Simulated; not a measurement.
# C: geometry relaxation (part 2 of 4)

The same run, continued: C (slab, 25 atoms in the cell); DFT PBE+D3(BJ), scalar-relativistic, plane waves, PAW, spin-polarised; cutoff 420 eV, 6×6×1 k-mesh, Gaussian smearing of 0.05 eV, collinear spins. The structure derives from an entry of the Crystallography Open Database. The input holds or restrains some coordinates. It belongs to a series of runs on one base structure; here: C put at a top C site.

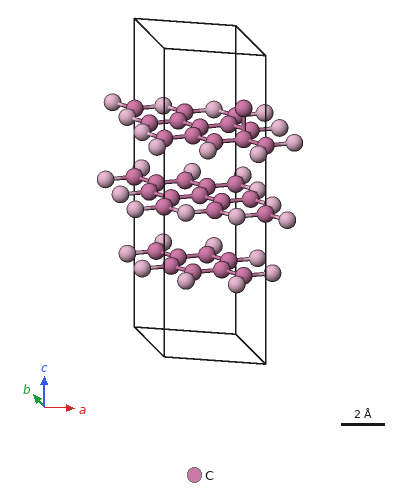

Fig. 1: The geometry at step 5 of the log (ball-and-stick view of the cell of the calculation, with the vacuum cut short, seen slightly off an axis; neighbours outside the cell are drawn fainter).

## The program's output, continued
```
SCF iter   1: F=—  HF=-6269.685415 eV  |F-HF|=—  |Δ(HF+E_count)|=         —  Δρ=4.79e-3 (↑4.79e-3 ↓4.73e-3)  dr2=3.64e-1  dr2_m=6.60e-3  M=0.282 μB ∫|m|=0.313 μB  β_m=1.20  ethr=3.63e-4  p=-0.189 e·Å  D=-6.33e-2 V/Å  ΔV_dip=1.63 eV  dr2_dipole=7.01e-3  V_vac-E_F(+/−)=5.89/4.26 eV  ⟨swp⟩=1.0  Hψ=3714  notcnv=0  defer=279
efield: sawtooth ramp at fractional position 0.9707 (handed on by an earlier solve), width 0.0400; the density the first Hamiltonian is built on has a dipole p = -0.189 e·Å; the dipole correction subtracts the counter field D = -6.33e-2 V/Å, which shifts the + side's vacuum level by +1.63 eV against the − side's; the planar-averaged density in the ramp window peaks in size at 1.3e-7 e/Å³
preconditioner: auto → LDOS  [metal: Δε(μ)=0.026 eV  Ē_g=14.758 eV  σ=0.050 eV  W_gap=0.28  n_scr=82 (ndim 8)  ℏωp=16.0 eV  f_vac=0.573  D(μ)=4.49/eV (n_scr^D=10)]
spin=Collinear: LDOS preconditioning applied to the charge; magnetization (m = ρ↑ − ρ↓) channel mixes plain (no charge-response kernel on spin).
SCF iter   2: F=—  HF=-6269.616566 eV  |F-HF|=—  |Δ(HF+E_count)|=   6.88e-2  Δρ=2.81e-3 (↑2.79e-3 ↓2.81e-3)  dr2=1.19e-1  dr2_m=7.61e-5  M=0.289 μB ∫|m|=0.320 μB  β_m=0.44  ethr=3.63e-4  p=-0.190 e·Å  D=-6.37e-2 V/Å  ΔV_dip=1.64 eV  dr2_dipole=1.20e-2  V_vac-E_F(+/−)=5.89/4.26 eV  ⟨swp⟩=2.0  Hψ=1260  notcnv=0  defer=279
density mixer auto → msr1: a metal under ldos (density of states about μ 0.36 of a free-electron gas's, 82 screened modes)
SCF iter   3: F=—  HF=-6269.590977 eV  |F-HF|=—  |Δ(HF+E_count)|=   2.56e-2  Δρ=1.11e-3 (↑1.11e-3 ↓1.00e-3)  dr2=2.34e-2  dr2_m=1.92e-3  M=0.277 μB ∫|m|=0.314 μB  β_m=0.72  ethr=1.19e-4  p=-0.188 e·Å  D=-6.30e-2 V/Å  ΔV_dip=1.62 eV  dr2_dipole=7.10e-3  V_vac-E_F(+/−)=5.89/4.27 eV  ⟨swp⟩=2.0  Hψ=1378  notcnv=0  defer=279
SCF iter   4: F=—  HF=-6269.594938 eV  |F-HF|=—  |Δ(HF+E_count)|=   3.96e-3  Δρ=2.66e-4 (↑1.99e-4 ↓2.66e-4)  dr2=3.87e-3  dr2_m=1.37e-4  M=0.231 μB ∫|m|=0.273 μB  β_m=0.66  ethr=2.34e-5  p=-0.184 e·Å  D=-6.17e-2 V/Å  ΔV_dip=1.59 eV  dr2_dipole=1.49e-3  V_vac-E_F(+/−)=5.87/4.28 eV  ⟨swp⟩=2.0  Hψ=1281  notcnv=0  defer=279
SCF iter   5: F=—  HF=-6269.594924 eV  |F-HF|=—  |Δ(HF+E_count)|=   1.42e-5  Δρ=1.79e-4 (↑1.19e-4 ↓1.79e-4)  dr2=2.47e-3  dr2_m=6.32e-5  M=0.233 μB ∫|m|=0.273 μB  β_m=0.83  ethr=3.87e-6  p=-0.185 e·Å  D=-6.19e-2 V/Å  ΔV_dip=1.59 eV  dr2_dipole=9.82e-4  V_vac-E_F(+/−)=5.88/4.28 eV  ⟨swp⟩=1.5  Hψ=877  notcnv=0  defer=279
SCF iter   6: F=—  HF=-6269.594928 eV  |F-HF|=—  |Δ(HF+E_count)|=   3.76e-6  Δρ=1.05e-4 (↑1.04e-4 ↓1.05e-4)  dr2=5.90e-4  dr2_m=5.14e-6  M=0.241 μB ∫|m|=0.277 μB  β_m=0.69  ethr=2.47e-6  p=-0.186 e·Å  D=-6.23e-2 V/Å  ΔV_dip=1.60 eV  dr2_dipole=1.75e-4  V_vac-E_F(+/−)=5.88/4.28 eV  ⟨swp⟩=1.1  Hψ=787  notcnv=0  defer=279
iter 7 did not close the SCF: its close was put off for a magnetic moment that had not settled (scf_convergence_deferred on its scf_iter line)
SCF iter   7: F=-6269.594853 eV  HF=-6269.594885 eV  |F-HF|=3.26e-5  |Δ(HF+E_count)|=   4.26e-5  Δρ=4.01e-5 (↑3.69e-5 ↓4.01e-5)  dr2=4.32e-5  dr2_m=1.30e-6  M=0.246 μB ∫|m|=0.279 μB  β_m=0.63  ethr=1.00e-7  p=-0.187 e·Å  D=-6.26e-2 V/Å  ΔV_dip=1.61 eV  dr2_dipole=5.20e-6  V_vac-E_F(+/−)=5.89/4.28 eV  ⟨swp⟩=22.9  Hψ=12336  notcnv=0
iter 8 did not close the SCF: its close was put off for a magnetic moment that had not settled (scf_convergence_deferred on its scf_iter line)
SCF iter   8: F=-6269.594871 eV  HF=-6269.594884 eV  |F-HF|=1.28e-5  |Δ(HF+E_count)|=   1.78e-6  Δρ=2.28e-5 (↑1.65e-5 ↓2.28e-5)  dr2=1.74e-5  dr2_m=5.28e-7  M=0.246 μB ∫|m|=0.280 μB  β_m=0.77  ethr=4.32e-8  p=-0.187 e·Å  D=-6.26e-2 V/Å  ΔV_dip=1.61 eV  dr2_dipole=2.71e-6  V_vac-E_F(+/−)=5.89/4.28 eV  ⟨swp⟩=15.1  Hψ=9054  notcnv=0
SCF iter   9: F=-6269.594884 eV  HF=-6269.594886 eV  |F-HF|=1.42e-6  |Δ(HF+E_count)|=   2.14e-6  Δρ=8.20e-6 (↑6.70e-6 ↓8.20e-6)  dr2=3.00e-6  dr2_m=2.59e-8  M=0.246 μB ∫|m|=0.280 μB  ethr=1.74e-8  p=-0.187 e·Å  D=-6.26e-2 V/Å  ΔV_dip=1.61 eV  dr2_dipole=4.66e-7  V_vac-E_F(+/−)=5.89/4.28 eV  ⟨swp⟩=16.7  Hψ=8646  notcnv=0
SCF 2 converged in 9 iterations: F = -6269.594884 eV  dr2 = 3.00e-6
[... from here on the iterations of each SCF are left out, up to the last one ...]
relax step   2: F+E_penalty+E_count = -6269.59488425 eV  Δ(F+E_penalty+E_count) = -4.868e-2 eV  max|allowed force component| = 6.775e-1 eV/Å  Δτ_max = 0.0621 Å  (9 SCF iters, dr2 threshold 1.00e-4 eV, accepted)
[... from here on the SCF iterations and repeated set-up lines of each step are left out, up to the last step ...]
SCF 3 converged in 12 iterations: F = -6269.595532 eV  dr2 = 3.72e-8
relax step   3: F+E_penalty+E_count = -6269.59553154 eV  Δ(F+E_penalty+E_count) = -6.473e-4 eV  max|allowed force component| = 2.555e-1 eV/Å  Δτ_max = 0.1293 Å  (12 SCF iters, dr2 threshold 2.87e-5 eV, accepted)
SCF 4 converged in 10 iterations: F = -6269.608584 eV  dr2 = 2.18e-7
relax step   4: F+E_penalty+E_count = -6269.60858403 eV  Δ(F+E_penalty+E_count) = -1.305e-2 eV  max|allowed force component| = 8.663e-2 eV/Å  Δτ_max = 0.0760 Å  (10 SCF iters, dr2 threshold 9.28e-6 eV, accepted)
SCF 5 converged in 11 iterations: F = -6269.609027 eV  dr2 = 2.40e-10
relax step   5: F+E_penalty+E_count = -6269.60902744 eV  Δ(F+E_penalty+E_count) = -4.434e-4 eV  max|allowed force component| = 8.285e-2 eV/Å  Δτ_max = 0.0046 Å  (11 SCF iters, accepted)
SCF 6 converged in 16 iterations: F = -6269.610638 eV  dr2 = 3.11e-10
relax step   6: F+E_penalty+E_count = -6269.61063775 eV  Δ(F+E_penalty+E_count) = -1.610e-3 eV  max|allowed force component| = 1.818e-1 eV/Å  Δτ_max = 0.0624 Å  (16 SCF iters, accepted)
SCF 7 converged in 9 iterations: F = -6269.612011 eV  dr2 = 3.60e-8
relax step   7: F+E_penalty+E_count = -6269.61201122 eV  Δ(F+E_penalty+E_count) = -1.373e-3 eV  max|allowed force component| = 4.410e-2 eV/Å  Δτ_max = 0.0227 Å  (9 SCF iters, dr2 threshold 3.02e-5 eV, accepted)
SCF iter   1: F=—  HF=-6269.612370 eV  |F-HF|=—  |Δ(HF+E_count)|=         —  Δρ=1.83e-4 (↑1.83e-4 ↓1.80e-4)  dr2=8.33e-4  dr2_m=1.25e-5  M=0.250 μB ∫|m|=0.340 μB  β_m=1.20  ethr=1.53e-5  p=-0.187 e·Å  D=-6.25e-2 V/Å  ΔV_dip=1.61 eV  dr2_dipole=1.74e-4  V_vac-E_F(+/−)=5.88/4.27 eV  ⟨swp⟩=2.0  Hψ=1784  notcnv=0  defer=95
efield: sawtooth ramp at fractional position 0.9707 (handed on by an earlier solve), width 0.0400; the density the first Hamiltonian is built on has a dipole p = -0.187 e·Å; the dipole correction subtracts the counter field D = -6.25e-2 V/Å, which shifts the + side's vacuum level by +1.61 eV against the − side's; the planar-averaged density in the ramp window peaks in size at 1.2e-7 e/Å³
preconditioner: auto → LDOS  [metal: Δε(μ)=0.002 eV  Ē_g=14.725 eV  σ=0.050 eV  W_gap=0.02  n_scr=82 (ndim 8)  ℏωp=16.0 eV  f_vac=0.573  D(μ)=5.37/eV (n_scr^D=10)]
spin=Collinear: LDOS preconditioning applied to the charge; magnetization (m = ρ↑ − ρ↓) channel mixes plain (no charge-response kernel on spin).
SCF iter   2: F=—  HF=-6269.612286 eV  |F-HF|=—  |Δ(HF+E_count)|=   8.46e-5  Δρ=1.10e-4 (↑1.10e-4 ↓1.09e-4)  dr2=4.24e-4  dr2_m=1.83e-7  M=0.250 μB ∫|m|=0.341 μB  β_m=0.45  ethr=8.33e-7  p=-0.187 e·Å  D=-6.26e-2 V/Å  ΔV_dip=1.61 eV  dr2_dipole=1.25e-4  V_vac-E_F(+/−)=5.88/4.27 eV  ⟨swp⟩=1.6  Hψ=1369  notcnv=0  defer=142
density mixer auto → msr1: a metal under ldos (density of states about μ 0.37 of a free-electron gas's, 82 screened modes)
SCF iter   3: F=—  HF=-6269.612223 eV  |F-HF|=—  |Δ(HF+E_count)|=   6.27e-5  Δρ=5.37e-5 (↑5.37e-5 ↓4.78e-5)  dr2=2.22e-5  dr2_m=1.07e-5  M=0.253 μB ∫|m|=0.343 μB  β_m=0.73  ethr=4.24e-7  p=-0.188 e·Å  D=-6.28e-2 V/Å  ΔV_dip=1.61 eV  dr2_dipole=6.69e-6  V_vac-E_F(+/−)=5.89/4.27 eV  ⟨swp⟩=2.0  Hψ=1224  notcnv=0  defer=142
SCF iter   4: F=—  HF=-6269.612103 eV  |F-HF|=—  |Δ(HF+E_count)|=   1.20e-4  Δρ=2.60e-5 (↑1.55e-5 ↓2.60e-5)  dr2=2.32e-5  dr2_m=1.76e-6  M=0.255 μB ∫|m|=0.345 μB  β_m=0.86  ethr=2.22e-8  p=-0.188 e·Å  D=-6.28e-2 V/Å  ΔV_dip=1.61 eV  dr2_dipole=1.00e-5  V_vac-E_F(+/−)=5.89/4.27 eV  ⟨swp⟩=2.0  Hψ=1482  notcnv=0  defer=142
SCF iter   5: F=—  HF=-6269.612105 eV  |F-HF|=—  |Δ(HF+E_count)|=   2.18e-6  Δρ=1.61e-5 (↑1.08e-5 ↓1.61e-5)  dr2=1.43e-5  dr2_m=3.61e-7  M=0.255 μB ∫|m|=0.345 μB  β_m=0.78  ethr=2.22e-8  p=-0.188 e·Å  D=-6.28e-2 V/Å  ΔV_dip=1.61 eV  dr2_dipole=5.52e-6  V_vac-E_F(+/−)=5.89/4.27 eV  ⟨swp⟩=1.8  Hψ=887  notcnv=0  defer=142
SCF iter   6: F=—  HF=-6269.612105 eV  |F-HF|=—  |Δ(HF+E_count)|=   7.56e-8  Δρ=5.79e-6 (↑5.66e-6 ↓5.79e-6)  dr2=1.02e-6  dr2_m=2.38e-8  M=0.255 μB ∫|m|=0.345 μB  β_m=0.67  ethr=1.43e-8  p=-0.188 e·Å  D=-6.28e-2 V/Å  ΔV_dip=1.61 eV  dr2_dipole=1.55e-7  V_vac-E_F(+/−)=5.88/4.27 eV  ⟨swp⟩=2.3  Hψ=1164  notcnv=0  defer=142
iter 7 did not close the SCF: its close was put off for a magnetic moment that had not settled (scf_convergence_deferred on its scf_iter line)
SCF iter   7: F=-6269.612106 eV  HF=-6269.612106 eV  |F-HF|=1.96e-7  |Δ(HF+E_count)|=   1.31e-7  Δρ=2.17e-6 (↑2.17e-6 ↓2.02e-6)  dr2=7.50e-8  dr2_m=6.61e-9  M=0.255 μB ∫|m|=0.345 μB  β_m=0.65  ethr=1.00e-10  p=-0.188 e·Å  D=-6.28e-2 V/Å  ΔV_dip=1.61 eV  dr2_dipole=3.05e-9  V_vac-E_F(+/−)=5.88/4.27 eV  ⟨swp⟩=15.3  Hψ=8851  notcnv=0
iter 8 did not close the SCF: its close was put off for a magnetic moment that had not settled (scf_convergence_deferred on its scf_iter line)
SCF iter   8: F=-6269.612106 eV  HF=-6269.612106 eV  |F-HF|=8.42e-8  |Δ(HF+E_count)|=   1.58e-7  Δρ=9.02e-7 (↑8.08e-7 ↓9.02e-7)  dr2=2.89e-9  dr2_m=2.70e-9  M=0.255 μB ∫|m|=0.345 μB  β_m=0.77  ethr=7.50e-11  p=-0.188 e·Å  D=-6.28e-2 V/Å  ΔV_dip=1.61 eV  dr2_dipole=2.83e-11  V_vac-E_F(+/−)=5.88/4.27 eV  ⟨swp⟩=11.4  Hψ=7283  notcnv=0
iter 9 did not close the SCF: its close was put off for a magnetic moment that had not settled (scf_convergence_deferred on its scf_iter line)
SCF iter   9: F=-6269.612106 eV  HF=-6269.612106 eV  |F-HF|=1.06e-9  |Δ(HF+E_count)|=   8.71e-8  Δρ=4.87e-7 (↑4.87e-7 ↓3.56e-7)  dr2=7.13e-10  dr2_m=7.48e-10  M=0.255 μB ∫|m|=0.345 μB  β_m=0.85  ethr=2.89e-12  p=-0.188 e·Å  D=-6.28e-2 V/Å  ΔV_dip=1.61 eV  dr2_dipole=1.22e-11  V_vac-E_F(+/−)=5.88/4.27 eV  ⟨swp⟩=11.9  Hψ=7067  notcnv=0
iter 10 did not close the SCF: its close was put off for a magnetic moment that had not settled (scf_convergence_deferred on its scf_iter line)
SCF iter  10: F=-6269.612106 eV  HF=-6269.612106 eV  |F-HF|=1.82e-10  |Δ(HF+E_count)|=   1.45e-9  Δρ=3.12e-7 (↑2.46e-7 ↓3.12e-7)  dr2=8.64e-10  dr2_m=2.81e-10  M=0.255 μB ∫|m|=0.345 μB  β_m=0.86  ethr=1.00e-12  p=-0.188 e·Å  D=-6.28e-2 V/Å  ΔV_dip=1.61 eV  dr2_dipole=1.71e-10  V_vac-E_F(+/−)=5.88/4.27 eV  ⟨swp⟩=6.9  Hψ=5980  notcnv=0
SCF iter  11: F=-6269.612106 eV  HF=-6269.612106 eV  |F-HF|=7.49e-10  |Δ(HF+E_count)|=  5.58e-10  Δρ=1.72e-7 (↑1.72e-7 ↓1.22e-7)  dr2=2.04e-10  dr2_m=6.99e-11  M=0.255 μB ∫|m|=0.345 μB  ethr=1.00e-12  p=-0.188 e·Å  D=-6.28e-2 V/Å  ΔV_dip=1.61 eV  dr2_dipole=5.80e-15  V_vac-E_F(+/−)=5.88/4.27 eV  ⟨swp⟩=7.0  Hψ=5987  notcnv=0
SCF 8 converged in 11 iterations: F = -6269.612106 eV  dr2 = 2.04e-10
relax step   8: F+E_penalty+E_count = -6269.61210584 eV  Δ(F+E_penalty+E_count) = -9.462e-5 eV  max|allowed force component| = 4.942e-3 eV/Å  Δτ_max = 0.0053 Å  (11 SCF iters, accepted)
```

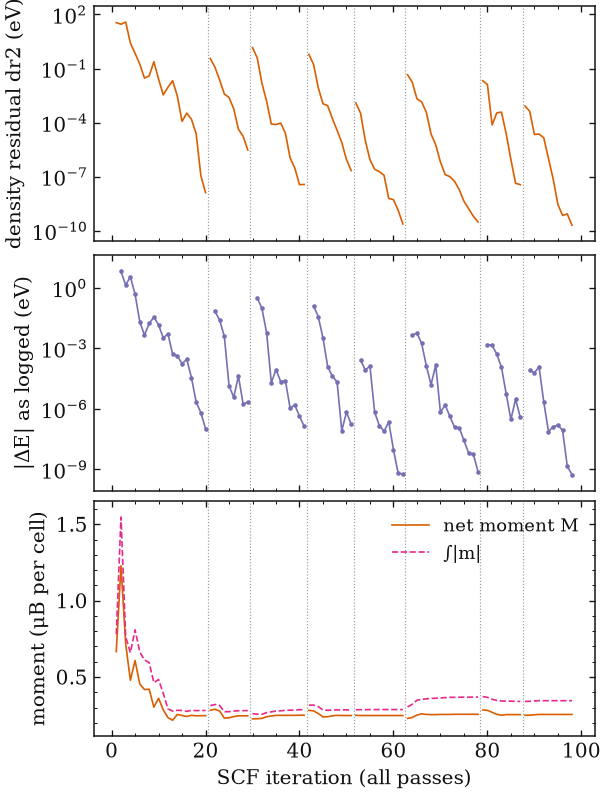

Fig. 2: Convergence of the self-consistent field: density residual dr2, size of the energy change and magnetic moment against the SCF iteration. The dotted lines part the SCF passes of the relaxation: geometry steps, rejected trials and re-solves on a re-selected basis. The 8 passes take 9 to 20 iterations each, 98 in all. The net moment goes from 0.7 to 0.3 μB per cell, with excursions between 0.2 and 1.2 on the way.

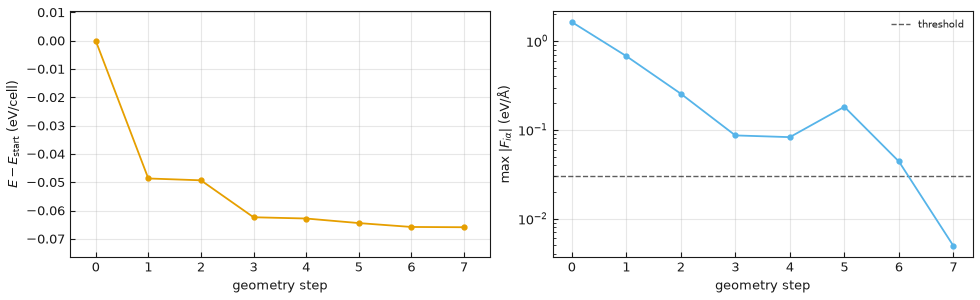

Fig. 3: Progress of the restrained relaxation, step by step (the first geometry is step 0 here and step 1 in the log).

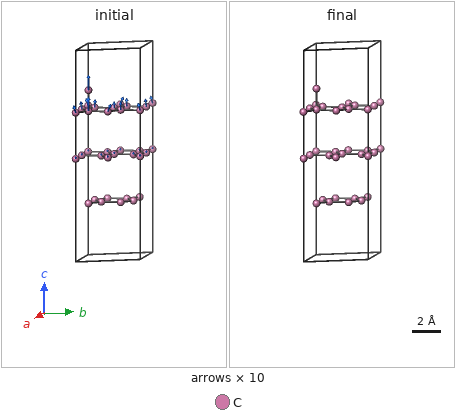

Fig. 4: Before (left) and after (right) the restrained relaxation, at one scale (ball-and-stick view of the cell of the calculation, with the vacuum cut short, seen slightly off an axis). The blue arrows give the displacements, magnified 10 times. C25 moves most: 0.11 Å. The cell stays as it was. Among the contacts that change: C17–C24 1.423 → 1.448 Å, C17–C21 1.423 → 1.413 Å, C24–C25 1.520 → 1.526 Å. After 7 geometry steps the energy has fallen by 65.9 meV per cell of the calculation. The largest force component goes from 1.6 to 0.0049 eV/Å. (Atoms are counted from 1 in the order of the input.)

```
WARN: The output density's exchange-correlation potential varies sharply where the density is thin. Do not read a vacuum level from v_tot or v_xc, or from such a field of the output density. On a cell that repeats whose density bears no net charge and no dipole along the vacuum's axis use v_es (v_loc + v_h of the components); under efield.dipole_correction with no amplitude use v_es + v_field, which holds any external_charges[].barrier, or the levels of the report's work_function block, which leave it out; under a non-zero efield.amplitude the vacuum is tilted and has no level; on a cell that repeats and bears such a dipole with no correction it is tilted too, and efield.dipole_correction with no amplitude gives each side of its ramp a level where efield: is served; in a cell that repeats whose density bears a net charge (total_charge, or a fill off its count) it is curved and has none; of a slab under crystal.periodic whose density bears no net charge use v_es, which has a level on each side, short of where the two are joined; of another it falls or rises all the way out and has none; of a slab beside external_charges read slab_vacuum_level instead, which it has where they leave it neutral. The grid or the basis barely resolves most such structure, and the values can differ between equally converged runs; as a rule a tighter scf.convergence.dr2_threshold does not remove it. Where the density itself ripples (under the LDA too) a higher basis.ecutwfc lessens it. The files hold the spikes' plane waves up to the density's cutoff. Files: v_tot_of_output_density and the like, and their columns of v_z.tsv (output.write_potential); v_xc_of_output_density and the like, and their columns of v_comp_z.tsv (output.write_potential_components). Measured: with its Gaussian average of σ = 0.25 Å subtracted twice, the exchange-correlation potential is over 0.1 eV at 2171 of the grid points where the equally averaged density (valence and model cores) is under 1e-3 e/Å³, and 0.896 eV at the most among them, at an averaged density of 1.5e-7 e/Å³. The input density's (outcome.potential() and, of a run that writes arrays, v_tot and v_xc) is over 0.1 eV, so measured, at 1028 points of its own thin density, 0.385 eV at the most. See output.write_potential in the manual, Limitations
SCF converged after 11 iterations
Magnetization: 0.2546 μB (50.1273 up, 49.8727 down)
Absolute magnetization: 0.3456 μB (∫|ρ↑−ρ↓|, with the PAW one-centre terms)
```

Time and hardware: the PBE+D3(BJ) relaxation behind this (25 atoms in its input) needed 4.5 min on 4 threads of Arm Neoverse V2, with a peak memory of 1.4 GiB. The command was `dft run input.yaml --threads 4 --pin off --max-ram 10240MiB --backend cpu --events-out ev --progress --plain --runs-dir out`. The host was shared, so the time is rough. The program was a development build.
